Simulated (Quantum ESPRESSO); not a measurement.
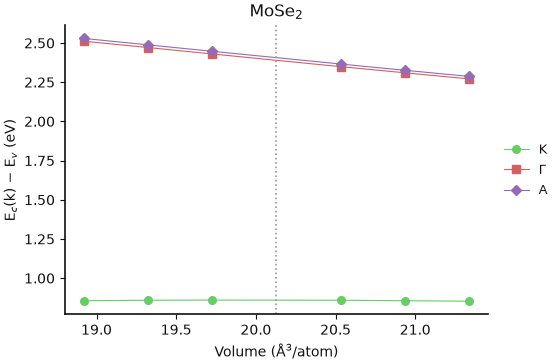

Lowest conduction level at each named k point, counted from the valence-band top at Γ. One run is left out (dotted line).

System: MoSe$_{2}$, space group P6_3/mmc, 6 atoms in the cell. The cell is scaled at fixed shape and fractional positions. At 20.13 Å³/atom, a = 3.288 Å, c = 12.900 Å (hexagonal axes). Method: LDA, GBRV 1.5 LDA, no spin polarisation, no spin-orbit coupling, 9×9×2 k mesh, 612 eV cutoff, Fermi-Dirac smearing of 0.05 eV (Quantum ESPRESSO 7.5).

| volume | K (eV) | Γ (eV) | A (eV) | pressure (GPa) |
| --- | --- | --- | --- | --- |
| 18.92 Å³/atom | 0.86 | 2.51 | 2.53 | 10.3 |
| 19.32 Å³/atom | 0.86 | 2.47 | 2.49 | 6.7 |
| 19.73 Å³/atom | 0.86 | 2.43 | 2.45 | 3.4 |
| 20.53 Å³/atom | 0.86 | 2.35 | 2.37 | −2.1 |
| 20.93 Å³/atom | 0.86 | 2.31 | 2.33 | −4.5 |
| 21.34 Å³/atom | 0.85 | 2.27 | 2.29 | −6.6 |

> What does the missing run, at 20.13 Å³/atom, give?

Fits through the other points against the logarithm of the volume give 0.86 eV at K, 2.39 eV at Γ and 2.41 eV at A (straight lines). The run itself gives 0.86, 2.39 and 2.41 eV, within 0.01 eV of the estimates.

> What are the deformation potentials dE/d ln V?

Straight lines against ln V have slopes of 0.0 eV at K, −2.0 eV at Γ and −2.0 eV at A.

The cell's inner coordinates are idealised or old. Spin-orbit coupling is left out, which matters for Mo and Se. LDA, GGA and most meta-GGA functionals understate gaps.

Wall-clock times with 6 atoms in the input: LDA single point (6 runs), 48 to 60 s each on 2 MPI ranks of Arm Neoverse V1; LDA band structure, 2.4 min on 2 MPI ranks of Intel Xeon 6975P-C (Granite Rapids). The times give a sense of scale, and aren't a controlled comparison. The hosts were shared with other jobs, which can slow a run.
